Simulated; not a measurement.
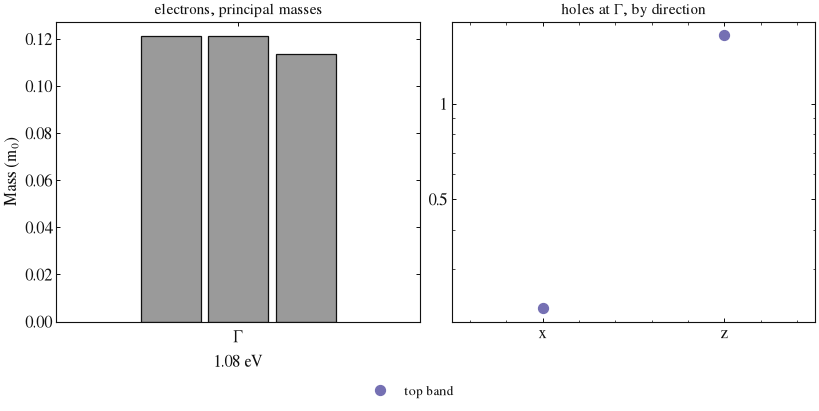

Effective masses at the band extrema of wurtzite CdS, space group P6_3mc, 4 atoms in the cell, in a cell relaxed beforehand (a = 4.124 Å, c = 6.710 Å (hexagonal axes)), in units of the free-electron mass, from finite differences of the levels. Left, the three principal masses of each conduction valley, with its energy above the valence top; right, the masses of the band at the valence top. Each mass comes from the mean inverse mass of a pair of spin states, which spin-orbit coupling splits away from the extremum where the crystal has no centre of inversion.

Method: PBEsol, all-electron LAPW, spin-orbit coupling, no magnetisation, 6×6×4 k mesh, fixed occupations.

**What are the masses of the lowest valley?**

It lies at Γ, 1.08 eV above the valence top, with one mass of 0.114 and two of 0.121. Its 1 equivalent valley gives a density-of-states mass N^(2/3) (m1 m2 m3)^(1/3) = 0.119.

**How do the hole masses depend on direction?**

Along x (in the plane) 0.227; along z (along c) 1.64.

Not shown: a further valence band at Γ, 0.016 eV under the top.

LDA, GGA and most meta-GGA functionals understate gaps. An understated gap makes light masses too light.

A run of the calculation behind this (4 atoms in its input) needed 2.6 min of wall time on one thread of Intel Xeon Platinum 8488C (Sapphire Rapids), with a peak memory of 0.77 GiB. Command: `dft run input.yaml --threads 1 --pin off --max-ram 3072MiB --backend cpu --events-out ev --progress --plain --runs-dir out`. The host was shared, so the time is rough. The program was a development build.
